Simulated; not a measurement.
## Single-point calculation of MoSe₂

MoSe₂ (6 atoms in the cell), computed with DFT, PBE, dispersion d3bj, plane waves, PAW.

The structure derives from a Materials Project entry. The run did not end well.

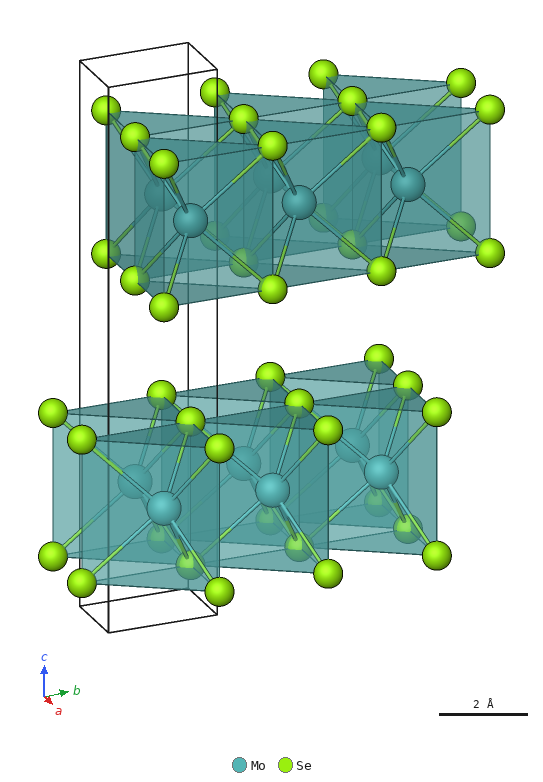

**Figure 1.** The structure as given in the input (polyhedral view of the cell of the calculation, repeated 2 × 3 × 1, seen slightly off an axis; polyhedra are completed across the faces of the cell).

## The input
```yaml
crystal:
  lattice:
    - [3.326156421, 0.0, 0.0]
    - [-1.6630782105, 2.8805359575, 0.0]
    - [0.0, 0.0, 12.733901963]
  atoms:
    - { symbol: Mo, position: [0.6666666667, 0.3333333333, 0.2500372131], spin: 2.0 }
    - { symbol: Mo, position: [0.3333333333, 0.6666666667, 0.7499627869], spin: 2.0 }
    - { symbol: Se, position: [0.3333333333, 0.6666666667, 0.3815038453], spin: -4.0 }
    - { symbol: Se, position: [0.6666666667, 0.3333333333, 0.8814286561], spin: -4.0 }
    - { symbol: Se, position: [0.3333333333, 0.6666666667, 0.1185713439], spin: 4.0 }
    - { symbol: Se, position: [0.6666666667, 0.3333333333, 0.6184961547], spin: -1.0 }
basis:
  ecutwfc: 420
kpoints:
  mp_grid: { grid: [12, 12, 2] }
hamiltonian:
  xc: pbe
  dispersion: d3bj
scf:
  occupations: { method: gaussian, width: 0.05 }
output:
  forces: true
  eigenvalues: true
  stress: true
magnetization:
  spin_polarized: true
```

Hardware: 2 threads of Intel Xeon @ 2.70GHz, 189 GiB of memory available, shared host.

Launch command:
```bash
dft run input.yaml --threads 2 --pin off --max-ram 5120MiB --backend cpu --events-out ev --progress --plain --runs-dir out
```

## Output
```
Warning: where an SCF of this run starts from atoms to list the orders of its open shells, Se (sites 2, 3, from 0) starts with -2.00 μB on its 4p shell, in the place of the -4.00 μB that the deck gives it: its open shells can hold no more by Hund's first rule. To start from spheres of the given moment, type scf.initial_density.shell_occupations: []
Warning: where an SCF of this run starts from atoms to list the orders of its open shells, Se (site 4, from 0) starts with 2.00 μB on its 4p shell, in the place of the 4.00 μB that the deck gives it: its open shells can hold no more by Hund's first rule. To start from spheres of the given moment, type scf.initial_density.shell_occupations: []
Engine: dft, x86_64-unknown-linux-gnu
Pseudopotentials: kind: paw
Pseudopotential: Mo, paw, valence charge 14, recommended cutoff 420 eV (normal), Mo.paw
Pseudopotential: Se, paw, valence charge 16, recommended cutoff 420 eV (normal), Se.paw
Functional definition: PBE
  parameter kappa = 0.804
  parameter beta = 0.06672455060314922
  exchange = pbe_x(kappa = kappa, mu = beta*pi^2/3)
  correlation = pbe_c(beta = beta)
Crystal: 6 atoms, lattice volume = 122.005 Å³
Basis set: ecut = 420 eV, 2419 PW (Γ), exchange–correlation on 48×48×180 points (8 copies of the dense FFT grid, shifted against one another)
Bands: 66, of which v1, the nominal top of the filled ones, is band 46 counted from 1 (45 counted from 0)
Symmetry: 6 space group operations
Space group: P3m1 (ITA 156), of the structure as read, at distance tolerance 5.0e-5 Å
Magnetic group: BNS 156.49 (UNI 1279), of the structure as read, at distance tolerance 5.0e-5 Å
k-points: 38 of 288 (time reversal used)
Non-local potential: Mo, projectors of the file, l = 0: 3, l = 1: 2, l = 2: 2, l = 3: 1
Non-local potential: Se, projectors of the file, l = 0: 2, l = 1: 2, l = 2: 3, l = 3: 1
PAW form: soft (Blöchl's): semilocal exchange-correlation on the pseudo side does not see the compensation charge
PAW one-centre angular grid: Mo, 590 points (default); XC on 64 Gauss nodes
PAW one-centre angular grid: Se, 590 points (default); XC on 64 Gauss nodes
Initial density: superposition of atomic densities (chi_scale 0.1, normalization cell)
Starting moments: Σ|m| = 17 μB on 6 of 6 sites
Initial wavefunctions: pseudopotential atomic-orbital guess
Functional: x = pbe(κ = 0.804, μ = 0.2195149727645171), c = pbe(β = 0.06672455060314922)
SCF iter   1: F=—  HF=-31796.102761 eV  |F-HF|=—  |Δ(HF+E_count)|=         —  Δρ=6.56e-2 (↑6.56e-2 ↓4.50e-2)  dr2=3.52e0  dr2_m=2.90e0  M=0.000 μB ∫|m|=0.827 μB  β_m=0.30  ethr=3.10e-3  ⟨swp⟩=5.8  Hψ=18910  notcnv=0  defer=117
Mixer restart at iter 1: flushing history
preconditioner: auto → Resta (q_TF=auto, 2.603 Å⁻¹)  ε∞=3.9  [insulator: Δε(μ)=0.503 eV  Ē_g=11.767 eV  σ=0.050 eV  W_gap=1.00  n_scr=40 (ndim 8)  ℏωp=20.2 eV  f_vac=0.014  D(μ)=0.00/eV (n_scr^D=0)  ε∞_Penn≈3.9]
spin=Collinear: Resta preconditioning applied to the charge; magnetization (m = ρ↑ − ρ↓) channel mixes plain (no charge-response kernel on spin).
SCF iter   2: F=—  HF=-31795.324858 eV  |F-HF|=—  |Δ(HF+E_count)|=   7.78e-1  Δρ=4.64e-2 (↑4.64e-2 ↓3.26e-2)  dr2=1.63e0  dr2_m=1.49e0  M=0.000 μB ∫|m|=0.651 μB  β_m=0.64  ethr=3.10e-3  ⟨swp⟩=2.0  Hψ=6412  notcnv=0  defer=904
SCF iter   3: F=—  HF=-31795.130670 eV  |F-HF|=—  |Δ(HF+E_count)|=   1.94e-1  Δρ=4.37e-3 (↑4.37e-3 ↓3.35e-3)  dr2=3.24e-2  dr2_m=8.45e-3  M=0.000 μB ∫|m|=0.105 μB  β_m=0.81  ethr=1.78e-3  ⟨swp⟩=2.4  Hψ=8385  notcnv=0  defer=913
SCF iter   4: F=—  HF=-31795.128171 eV  |F-HF|=—  |Δ(HF+E_count)|=   2.50e-3  Δρ=7.56e-4 (↑6.57e-4 ↓7.56e-4)  dr2=4.67e-3  dr2_m=9.07e-5  M=0.000 μB ∫|m|=0.014 μB  β_m=0.73  ethr=3.52e-5  ⟨swp⟩=2.2  Hψ=9291  notcnv=0  defer=912
SCF iter   5: F=—  HF=-31795.127803 eV  |F-HF|=—  |Δ(HF+E_count)|=   3.68e-4  Δρ=3.31e-4 (↑3.16e-4 ↓3.31e-4)  dr2=8.13e-4  dr2_m=2.54e-5  M=0.000 μB ∫|m|=0.005 μB  β_m=0.87  ethr=5.07e-6  ⟨swp⟩=2.0  Hψ=8319  notcnv=0  defer=912
SCF iter   6: F=—  HF=-31795.128469 eV  |F-HF|=—  |Δ(HF+E_count)|=   6.65e-4  Δρ=1.24e-4 (↑1.13e-4 ↓1.24e-4)  dr2=1.13e-4  dr2_m=5.13e-7  M=0.000 μB ∫|m|=0.001 μB  β_m=0.88  ethr=8.83e-7  ⟨swp⟩=2.2  Hψ=6782  notcnv=0  defer=912
SCF iter   7: F=—  HF=-31795.128528 eV  |F-HF|=—  |Δ(HF+E_count)|=   5.96e-5  Δρ=4.50e-5 (↑4.08e-5 ↓4.50e-5)  dr2=1.67e-5  dr2_m=3.77e-8  M=0.000 μB ∫|m|=0.000 μB  β_m=0.94  ethr=1.22e-7  ⟨swp⟩=2.0  Hψ=8358  notcnv=0  defer=912
SCF iter   8: F=—  HF=-31795.128545 eV  |F-HF|=—  |Δ(HF+E_count)|=   1.65e-5  Δρ=1.85e-5 (↑1.55e-5 ↓1.85e-5)  dr2=5.16e-6  dr2_m=1.32e-8  M=0.000 μB ∫|m|=0.000 μB  β_m=0.95  ethr=1.81e-8  ⟨swp⟩=2.0  Hψ=6241  notcnv=0  defer=912
SCF iter   9: F=—  HF=-31795.128547 eV  |F-HF|=—  |Δ(HF+E_count)|=   1.76e-6  Δρ=6.70e-6 (↑6.70e-6 ↓6.21e-6)  dr2=7.67e-7  dr2_m=5.75e-9  M=0.000 μB ∫|m|=0.000 μB  β_m=0.91  ethr=5.61e-9  ⟨swp⟩=2.0  Hψ=6155  notcnv=0  defer=912
SCF iter  10: F=—  HF=-31795.128547 eV  |F-HF|=—  |Δ(HF+E_count)|=   2.39e-7  Δρ=2.42e-6 (↑2.42e-6 ↓1.81e-6)  dr2=2.48e-8  dr2_m=1.03e-9  M=0.000 μB ∫|m|=0.000 μB  β_m=0.92  ethr=8.33e-10  ⟨swp⟩=2.1  Hψ=6246  notcnv=0  defer=912
SCF iter  11: F=—  HF=-31795.128547 eV  |F-HF|=—  |Δ(HF+E_count)|=   4.10e-8  Δρ=9.89e-7 (↑9.89e-7 ↓7.67e-7)  dr2=8.31e-9  dr2_m=6.14e-11  M=0.000 μB ∫|m|=0.000 μB  β_m=0.82  ethr=2.70e-11  ⟨swp⟩=2.0  Hψ=8361  notcnv=0  defer=912
SCF iter  12: F=-31795.128547 eV  HF=-31795.128547 eV  |F-HF|=3.49e-10  |Δ(HF+E_count)|=  2.98e-10  Δρ=3.57e-7 (↑3.57e-7 ↓2.93e-7)  dr2=6.22e-10  dr2_m=7.01e-12  M=0.000 μB ∫|m|=0.000 μB  ethr=9.04e-12  ⟨swp⟩=8.1  Hψ=23601  notcnv=0
SCF 1 converged in 12 iterations: F = -31795.128547 eV  dr2 = 6.22e-10
  greatest PAW one-centre occupation: 1.000 electrons in one spin orbital (limit 2), on the Se atom at site 5 (counted from 0), in its partial waves of l = 2
```

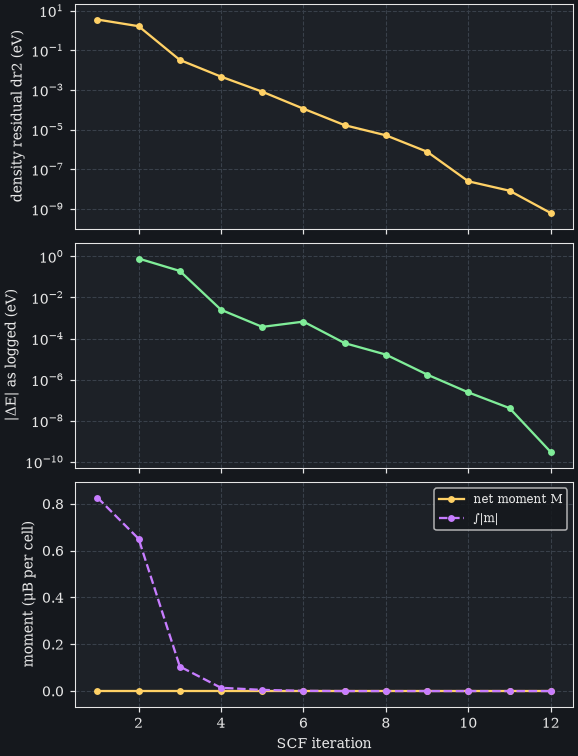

**Figure 2.** Convergence of the self-consistent field: density residual dr2, size of the energy change and magnetic moment against the SCF iteration. The run ended after 12 iterations. The net moment stays at 0.0 μB per cell, and ∫|m| falls to zero.

```
Step cancelled. What follows is not a result of the run: it is the report of the last solve that finished, which converged after 12 SCF iterations.
Magnetization: 0.0000 μB (46.0000 up, 46.0000 down)
Absolute magnetization: 0.0000 μB (∫|ρ↑−ρ↓|, with the PAW one-centre terms)
Spin contamination: 0.0000 ħ² per cell (⟨S²⟩ above its minimum at these occupations)
Per-site moments (μB) at R_I (Å): [(-8.38144096174269e-7, 1.0508873047597398), (-1.582768294164367e-6, 1.0508873047597398), (6.000938427415119e-7, 1.0508899383792771), (7.767755708687738e-7, 1.0508873047597398), (2.2583109859733758e-7, 1.0508873047597398), (6.784731672675126e-7, 1.0508899383792771)]
Free energy (F): -31795.128547 eV
Harris-Foulkes:  -31795.128547 eV  (|F-HF|=3.49e-10)
Internal energy: -31795.128547 eV  (E = F + TS)
E sigma→0 (E₀):  -31795.128547 eV
Fermi energy:    12.747432 eV
--- Per-component energies (eV) ---
  E_band       = -1637.648945
  E_kinetic    = 1356.349656
  E_local      = -11591.296971  (includes V_loc(G=0)·N_el)
  E_nonlocal   = -2095.636974
  E_hartree    = 5479.214611
  E_xc         = -784.788292
  E_vxc        = -852.165643  (∫ρ·V_xc dr)
  E_paw        = -14048.423620  (= ΣΔE_a)
  E_vpaw       = 586.673945  (= ΣTr[D̂ρ^β])
  E_aug_tail   = -0.002253  (compensation charges beyond the density's cutoff)
  E_ewald      = -10107.754796
  E_disp       = -2.789909  (pairwise vdW)
  E_smearing   = -0.000000  (= −TS)
  E_closure    = 0.000000  (closes the sum)
  Σ components = -31795.128547   (vs F -31795.128547, Δ=0.00e0)
--- Forces (eV/Å), atoms counted from 1 ---
  atom   1  Mo     0.00000000     0.00000000    -0.00012700
  atom   2  Mo    -0.00000000     0.00000000     0.00012380
  atom   3  Se    -0.00000000     0.00000000    -0.26924950
  atom   4  Se    -0.00000000    -0.00000000    -0.26823965
  atom   5  Se     0.00000000     0.00000000     0.26823981
  atom   6  Se     0.00000000    -0.00000000     0.26925039
  max |Σ_I F_I| component: 2.14e-6 eV/Å
--- Stress (GPa, compression-positive) ---
       -3.934964       0.000000       0.000000
        0.000000      -3.934964      -0.000000
        0.000000      -0.000000      -2.458931
  P = ⅓ Tr σ = -3.4430 GPa (-34.430 kbar)
--- Band table (eV; the first three rows and the last of 76) ---
  k-point 0 ↑: bands = ["-48.9127", "-48.9127", "-35.4625", "-35.4625", "-35.4624", "-35.4624", "-35.4621", "-35.4621", "-35.4621", "-35.4621", "-35.4285", "-35.4285", "-35.4280", "-35.4280", "-35.4276", "-35.4276", "-35.4272", "-35.4272", "-35.4150", "-35.4147", "-35.4130", "-35.4127", "-23.0457", "-23.0456", "-22.8904", "-22.8904", "-22.8903", "-22.8903", "-2.4255", "-2.0592", "-1.5417", "-1.0057", "5.8971", "7.1993", "8.9257", "9.8020", "9.8020", "9.8250", "9.8250", "10.7412", "10.7412", "10.8068", "10.8068", "11.2880", "11.7487", "12.3745", "14.6555", "14.6555", "14.7433", "14.7433", "14.7901", "14.7901", "15.0448", "15.0448", "17.4281", "17.9875", "19.9635", "20.5224", "20.9723", "22.4188", "22.4188", "23.0196", "23.0196", "23.0996", "23.1559", "24.2885"]
  k-point 1 ↑: bands = ["-48.9127", "-48.9127", "-35.4625", "-35.4625", "-35.4624", "-35.4624", "-35.4621", "-35.4621", "-35.4621", "-35.4621", "-35.4283", "-35.4283", "-35.4283", "-35.4283", "-35.4274", "-35.4274", "-35.4273", "-35.4273", "-35.4149", "-35.4149", "-35.4129", "-35.4128", "-23.0457", "-23.0457", "-22.8904", "-22.8904", "-22.8904", "-22.8904", "-2.2880", "-2.2872", "-1.2315", "-1.2306", "6.4029", "6.4044", "9.8132", "9.8132", "9.8132", "9.8132", "10.0629", "10.0643", "10.7741", "10.7741", "10.7742", "10.7742", "12.2337", "12.2351", "14.6715", "14.6715", "14.6718", "14.6718", "14.9445", "14.9445", "14.9449", "14.9449", "17.7507", "17.7507", "20.1894", "20.1907", "21.7341", "21.7395", "22.6838", "22.6838", "22.6847", "22.6847", "23.8120", "23.8138"]
  k-point 2 ↑: bands = ["-48.9113", "-48.9113", "-35.4624", "-35.4624", "-35.4622", "-35.4622", "-35.4622", "-35.4621", "-35.4619", "-35.4618", "-35.4285", "-35.4285", "-35.4281", "-35.4281", "-35.4277", "-35.4276", "-35.4273", "-35.4272", "-35.4149", "-35.4146", "-35.4129", "-35.4126", "-23.0423", "-23.0422", "-22.9063", "-22.9063", "-22.8940", "-22.8940", "-2.3328", "-1.9695", "-1.4844", "-0.9614", "6.0122", "7.3115", "8.8138", "9.5493", "9.5887", "9.8889", "9.9206", "10.3900", "10.5842", "10.6581", "10.8098", "11.3067", "11.8235", "12.1870", "14.4708", "14.5000", "14.5546", "14.6352", "14.6632", "14.7696", "14.9098", "14.9234", "17.9751", "18.4543", "20.5034", "20.9211", "21.1309", "22.1419", "22.5225", "22.7608", "23.0121", "23.1802", "23.3483", "23.3794"]
  k-point 37 ↓: bands = ["-48.8898", "-48.8898", "-35.4606", "-35.4606", "-35.4600", "-35.4600", "-35.4598", "-35.4598", "-35.4597", "-35.4597", "-35.4297", "-35.4297", "-35.4290", "-35.4290", "-35.4283", "-35.4283", "-35.4279", "-35.4279", "-35.4129", "-35.4129", "-35.4107", "-35.4107", "-23.0678", "-23.0678", "-23.0381", "-23.0381", "-22.9877", "-22.9877", "-0.2932", "-0.2932", "-0.1877", "-0.1877", "6.9415", "6.9420", "7.3793", "7.3793", "8.0057", "8.0063", "8.1942", "8.1942", "9.2740", "9.2740", "9.7910", "9.7910", "11.8976", "11.8979", "13.3726", "13.3726", "14.4038", "14.4050", "14.9107", "14.9107", "16.0514", "16.0514", "18.5190", "18.5200", "19.3722", "19.3722", "20.9616", "20.9616", "22.9441", "22.9457", "23.8238", "23.8245", "24.6597", "24.6597"]
End of that report.
Error: SIGTERM received: cancelled by the caller after 0 completed passes of a stability check
```

## Outcome

```tsv
quantity	value
outcome	stopped at the time limit
space group (tolerance 0.01 Å)	P6₃/mmc (194)
wall time	47 s (CPU time 89 s)
peak memory	0.76 GiB
```

## Diagnosis

Settings chosen away from the usual ones: magnetization set to {"spin_polarized": true}. The run was cut off by its time limit, so the output is incomplete.
